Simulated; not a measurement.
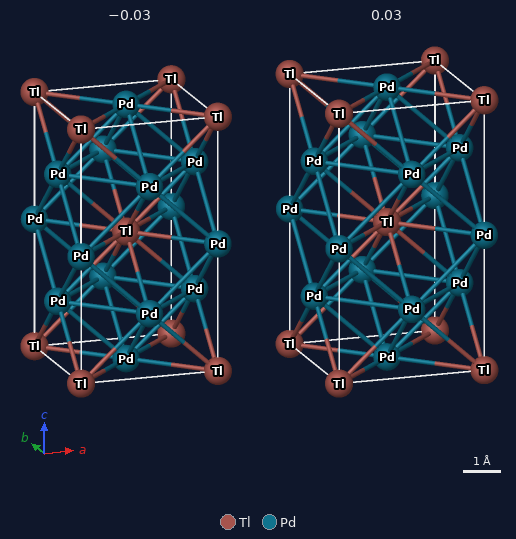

Crystalline TlPd₃ (set up in I4/mmm), under equal strain along all axes (cell held, atoms fixed by symmetry), with energies (extrapolated to zero smearing) counted from the relaxed crystal, which is the row at zero. The picture shows the first and the last member. A ball-and-stick model of the cell of the calculation, seen slightly off an axis.

Computed with an electronic-structure code: DFT PBEsol, scalar-relativistic, plane waves, PAW. (plane-wave cutoff 420 eV; k-point mesh 10 × 10 × 6; occupations gaussian; smearing width 0.1 eV; no spin polarisation)

```tsv
strain	energy (meV/atom)	a (Å)	c (Å)
−0.03	77.12	4.006	7.323
−0.02	32.73	4.047	7.399
−0.01	7.82	4.089	7.474
0.0	0.00	4.130	7.550
0.01	?	?	?
0.02	27.34	4.213	7.701
0.03	58.87	4.254	7.776
```

### Fill in the missing row.

A parabola through three neighbouring rows (0.0, 0.02, 0.03) gives, with Lagrange weights, (0.3333)(0.00) + (1.0000)(27.34) + (−0.3333)(58.87) = 7.72 meV/atom. The calculation gives 7.14 meV/atom (a = 4.171 Å, c = 7.625 Å). The estimate is 0.58 meV/atom too high. From the first member to the last: Pd–Pd 2.833 → 3.008 Å, Pd–Tl 2.833 → 3.008 Å, Pd–Pd 2.714 → 2.882 Å.

The whole series:

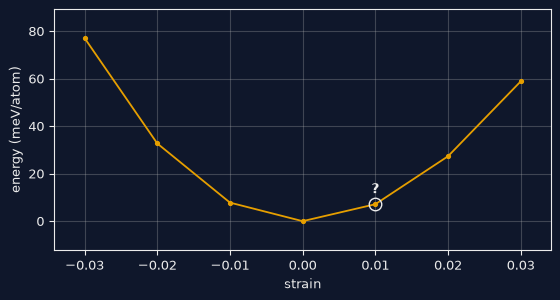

Each member starts from this one structure; whether another phase lies lower wasn't checked.

Run times: 7 of the runs behind this (PBEsol single point; inputs of 8 atoms) took 44 to 70 s of wall time each (median 49 s), on one thread of Arm Neoverse V2. Launch command: `dft run input.yaml --threads 1 --pin off --max-ram 2560MiB --backend cpu --events-out ev --progress --plain --runs-dir out`. The hosts were shared, and the program was a development build.
